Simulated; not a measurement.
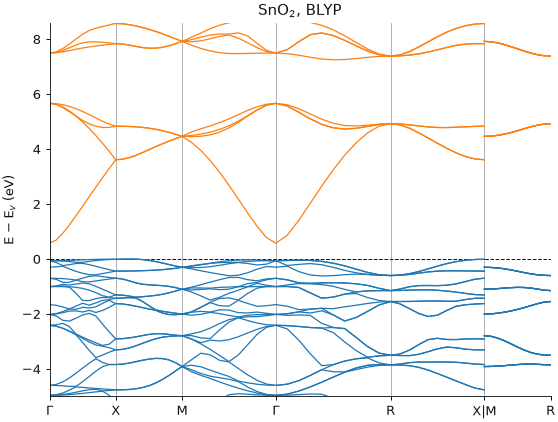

Band structure. Energies are counted from the top of the valence band.

Input of the run:

```yaml
crystal:
  lattice:
    - [5.175256, 0.0, 0.0]
    - [0.0, 5.175256, 0.0]
    - [0.0, 0.0, 5.175256]
  atoms:
    - { symbol: Sn, position: [0.0, 0.0, 0.0] }
    - { symbol: Sn, position: [0.5, 0.0, 0.5] }
    - { symbol: Sn, position: [0.5, 0.5, 0.0] }
    - { symbol: Sn, position: [0.0, 0.5, 0.5] }
    - { symbol: O, position: [0.661098, 0.838902, 0.161098] }
    - { symbol: O, position: [0.838902, 0.161098, 0.661098] }
    - { symbol: O, position: [0.161098, 0.661098, 0.838902] }
    - { symbol: O, position: [0.338902, 0.338902, 0.338902] }
    - { symbol: O, position: [0.661098, 0.661098, 0.661098] }
    - { symbol: O, position: [0.838902, 0.338902, 0.161098] }
    - { symbol: O, position: [0.161098, 0.838902, 0.338902] }
    - { symbol: O, position: [0.338902, 0.161098, 0.838902] }
hamiltonian:
  xc: blyp
  pseudopotentials: { kind: paw }
kpoints:
  mp_grid: { grid: [5, 5, 5] }
  band_path:
    path:
      - [[0.0, 0.0, 0.0], [0.0, 0.5, 0.0], [0.5, 0.5, 0.0], [0.0, 0.0, 0.0], [0.5, 0.5, 0.5], [0.0, 0.5, 0.0]]
      - [[0.5, 0.5, 0.0], [0.5, 0.5, 0.5]]
    npoints: 10
scf:
  occupations: { method: fermi_dirac, width: 0.05 }
  n_extra_bands: 30
output:
  forces: true
  stress: true
  eigenvalues: true
  fatbands: false
  write_density: true
  write_potential: true
  elf: true
  volumetric_format: npy
```

System: SnO2, space group Pa-3 (No. 205), 12 atoms in the cell.

Method: BLYP, built-in PAW, no spin polarisation, no spin-orbit coupling, 5×5×5 k mesh, 420 eV cutoff, Fermi-Dirac smearing of 0.05 eV.

**Read off the fundamental gap and say whether it is direct.**

The bands leave a gap. The gap along this path is 0.58 eV, from the valence-band top between X and M to the conduction-band bottom at Γ; the smallest direct gap, at Γ, is only slightly larger at 0.64 eV. At X the top valence band lies only 0.01 eV lower.

**What are the direct gaps at M, Γ and X?**

The direct gaps are 4.77 eV at M, 0.64 eV at Γ and 3.62 eV at X.

The PAW data sets were made with another functional. LDA, GGA and most meta-GGA functionals understate gaps. The cell is at 5 GPa in this functional. The usual form of SnO2 is rutile.

Time and hardware: a run of the BLYP band structure behind this (12 atoms in its input) took 9.9 s of wall time on 4 threads of Arm Neoverse V1, with a peak memory of 0.74 GiB. Launch command: `dft run input.yaml --threads 4 --pin off --max-ram 11264MiB --backend cpu --events-out ev --progress --plain --runs-dir out`. The host was shared, so the time is rough. The program was a development build.
